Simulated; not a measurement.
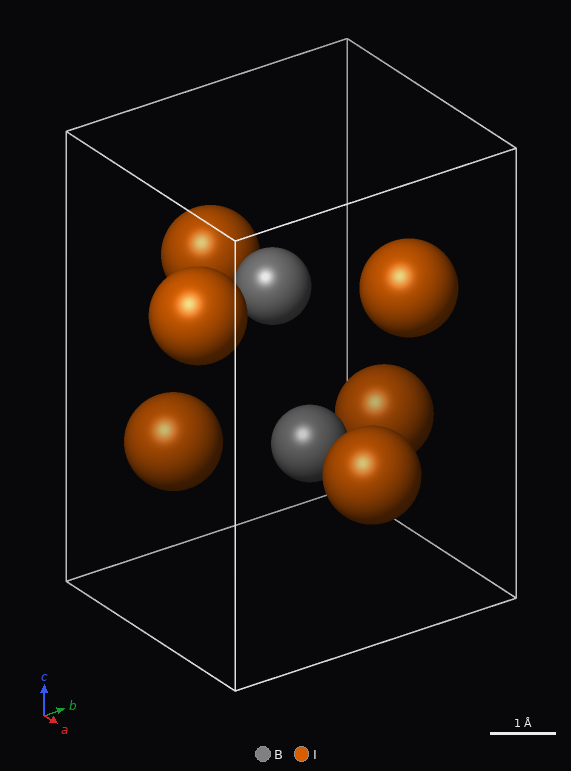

We look at a spheres-only model of the crystal slightly off an axis. The conventional unit cell is drawn as a box. Finite groups of bonded atoms are drawn whole.

Edges and angles: a = 7.04 Å, b = 7.04 Å, c = 7.22 Å, α = 90.00°, β = 90.00°, γ = 120.00°.

What is the formula unit?

BI3. The cell holds 2 B, 6 I, counting shared atoms by their share.

Which of the 230 space groups is it?

P6_3/m (No. 176), with B on 2c and I on 6h.

The structure was taken from a structure listed in the Materials Project. The structure drawn was relaxed with DFT, PBEsol, plane waves, PAW.

Time and hardware: the PBEsol relaxation behind this (8 atoms in its input) took 40 s of wall time on 4 threads of Arm Neoverse V2, with a peak memory of 1 GiB. The host was shared, so the time is rough. The program was a development build.
